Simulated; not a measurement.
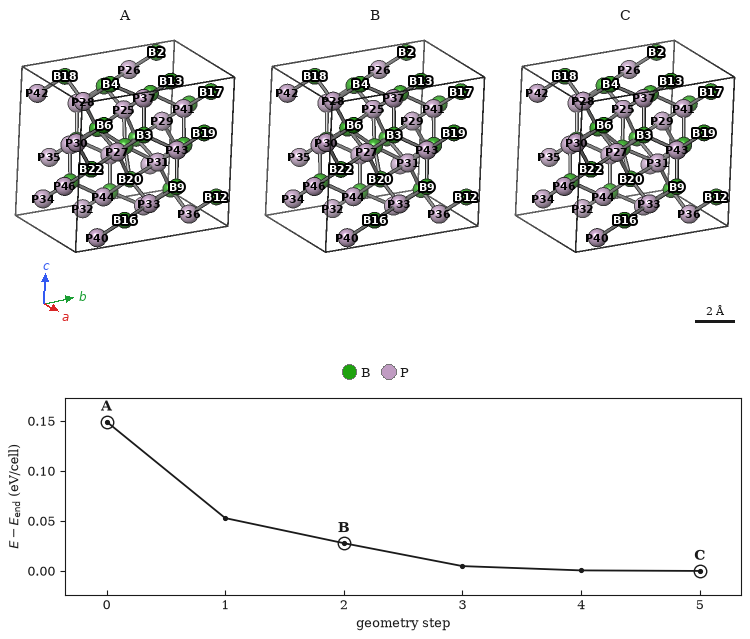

Frames of a relaxation of a defect cell of composition B25P24 (cell charge +2), marked on the history of the run. The picture is a ball-and-stick view of the cell of the calculation (origin shifted), seen slightly off an axis.

Case: B interstitial, charge +2, atoms relaxed at the host's cell.

These are results of DFT PBE, scalar-relativistic, plane waves, PAW, not measurements. (plane-wave cutoff 420 eV; k-point mesh 2 × 2 × 2; occupations gaussian; smearing width 0.01 eV; mesh shifted by (0.5, 0.5, 0.5); collinear spin; atoms relaxed in a fixed cell; force threshold 0.025 eV/Å; at most 45 steps)

> Describe the path.

The energy falls by 0.149 eV per cell of the calculation in 5 geometry steps. The largest force component goes from 0.81 to 0.0076 eV/Å. The largest move is that of a B atom, 0.19 Å along [−1 −1 −1]. Largest moves by element: B 0.19 Å, P 0.04 Å. The cell doesn't change. Some distances before and after: B–P 1.967 → 2.060 Å, B–P 1.945 → 1.983 Å, B–P 1.982 → 1.964 Å, B–B 1.835 → 1.820 Å. Bond angles that change, for instance: B–B–P 171.9° → 160.4°, P–B–B 148.9° → 157.4°, P–B–B 100.3° → 92.4°. From step 0 to 2: P atoms move most (0.05 Å), energy −0.122 eV per cell of the calculation. From step 2 to 5: a B atom moves most (0.16 Å), energy −27.8 meV per cell of the calculation.

```json
{"step": "0", "E − E(0), meV/atom": "0.00", "largest force component, eV/Å": "0.8122"}
{"step": "1", "E − E(0), meV/atom": "-1.97", "largest force component, eV/Å": "0.4420"}
{"step": "2", "E − E(0), meV/atom": "-2.48", "largest force component, eV/Å": "0.3523"}
{"step": "3", "E − E(0), meV/atom": "-2.95", "largest force component, eV/Å": "0.1351"}
{"step": "4", "E − E(0), meV/atom": "-3.04", "largest force component, eV/Å": "0.0385"}
{"step": "5", "E − E(0), meV/atom": "-3.05", "largest force component, eV/Å": "0.0076"}
```

Limits of the set-up: the periodic images lie only 8.3 Å apart, so the values are limited by the cell's size; the cell is charged, on a uniform background, and energies carry no finite-size correction.

The PBE relaxation behind this (49 atoms in its input) took 1.7 min (wall time) on 4 threads of Intel Xeon Platinum 8259CL (Skylake/Cascade Lake), with a peak memory of 1.9 GiB. Command: `dft run input.yaml --threads 4 --pin off --max-ram 10240MiB --backend cpu --events-out ev --progress --plain --runs-dir out`. The machine was shared, so the time is rough. The program was a development build.
